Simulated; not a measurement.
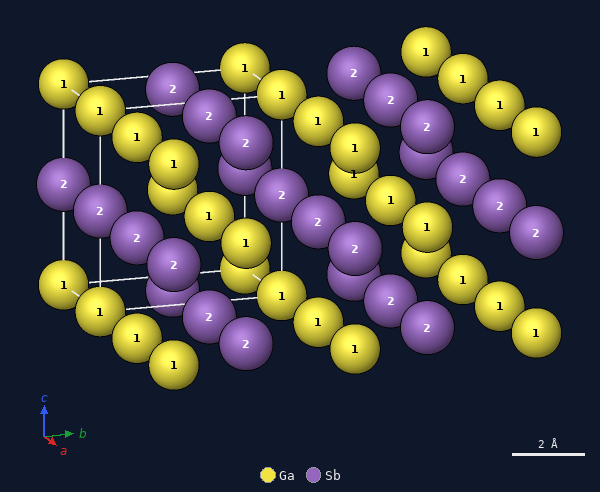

Reference structure: a symmetric starting cell of GaSb. Style: spheres-only. Shown: the conventional cell (2 times the calculation's cell), repeated 3 × 2 × 1 with one cell outlined, slightly off an axis. Lengths and directions refer to the drawn axes.

The calculation used an electronic-structure code, DFT PBEsol, scalar-relativistic, plane waves, PAW. (plane-wave cutoff 420 eV; k-point mesh 16 × 16 × 16; occupations gaussian; smearing width 0.1 eV; no spin polarisation)

Change: The cell is strained by −2.5 % along a, −3.2 % along c, −5.8 % along b (volume −11.1 %), the atoms keeping their fractional coordinates. No relaxation follows. The starting cell wasn't computed here and needn't be at equilibrium, so the pressure needn't be due to the change alone.

Input file:
```yaml
crystal:
  lattice:
    - [-1.5177191895, 2.5185955746, 2.7995407257]
    - [1.5177191895, -2.5185955746, 2.7995407257]
    - [1.5177191895, 2.5185955746, -2.7995407257]
  atoms:
    - { symbol: Ga, position: [0.0, 0.0, 0.0] }
    - { symbol: Sb, position: [0.5, 0.5, 0.0] }
basis:
  ecutwfc: 420
kpoints:
  mp_grid: { grid: [16, 16, 16] }
hamiltonian:
  xc: pbesol
scf:
  occupations: { method: gaussian, width: 0.1 }
output:
  forces: true
  stress: true
  eigenvalues: true
```

Predict the response.

The pressure is 4.3 GPa (not all of it need come from the change, since the unchanged cell can be under pressure at this level too). The principal stresses (compression positive) are 5.9 GPa along a, 4.5 GPa along b, 2.6 GPa along c. All forces vanish by symmetry. Some distances before and after: Ga–Sb 3.095 → 2.941 Å, Ga–Sb 2.893 → 2.800 Å, Sb–Sb 3.112 → 3.035 Å. The space group stays Immm (No. 71).

The changed structure in the same view:

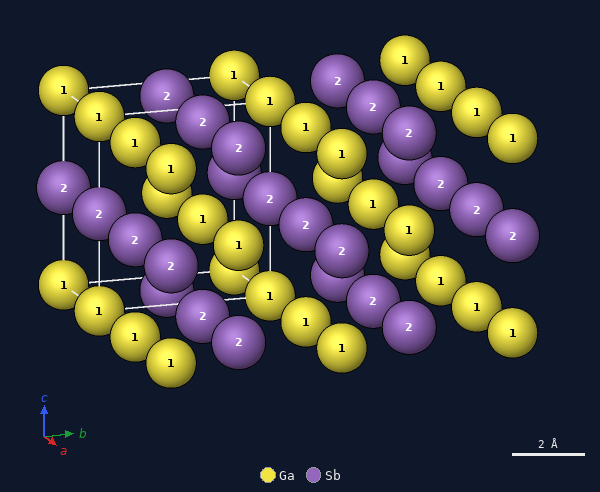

The PBEsol single point behind this (2 atoms in its input) took 20 s of wall time on one thread (processor not recorded). The program was a development build.
